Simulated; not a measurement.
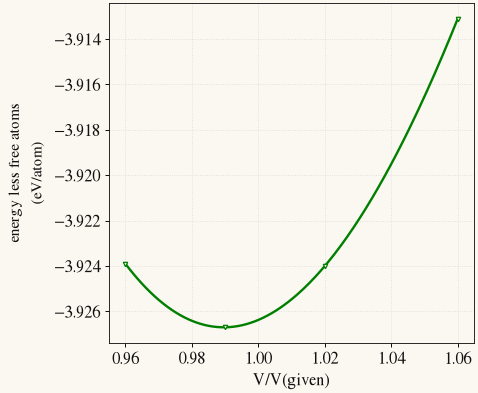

The figure shows the energy less free atoms against V/V(given) for Be, space group P4_2/mnm (No. 136).

Cell as given: a = 3.747 Å, b = 3.747 Å, c = 2.281 Å, α = 90.00°, β = 90.00°, γ = 90.00°; 4 atoms.

How it was computed, with an electronic-structure code: periodic Kohn-Sham DFT of a crystal at fixed atoms, scaled to the stated factor times the given cell, energy less spherical unpolarised free atoms. Level: PBEsol.

```csv
setting,value
method,all-electron LAPW
relativity,scalar
k mesh,9×9×14
occupations,Fermi–Dirac
smearing width,0.05 eV
basis error target,1 (meV/atom)
nucleus,Gaussian
```

V(given) is 8.01 Å³/atom.

Tabulate the plotted points.

| V/V(given) | energy less free atoms (eV/atom) |
| --- | --- |
| 0.96 | −3.9239 |
| 0.99 | −3.9267 |
| 1.02 | −3.9240 |
| 1.06 | −3.9131 |

Caveats: shape and atomic fractions are frozen while scaling, which makes layered, chain and framework solids too stiff.

Cost: 4 timed runs behind this (inputs of 4 atoms) took 6.2 to 6.6 s of wall time each, on one thread of Arm Neoverse V2. Launch command: `dft run input.yaml --threads 1 --pin off --max-ram 6144MiB --backend cpu --events-out ev --progress --plain --runs-dir out`. The hosts were shared, and the program was a development build.
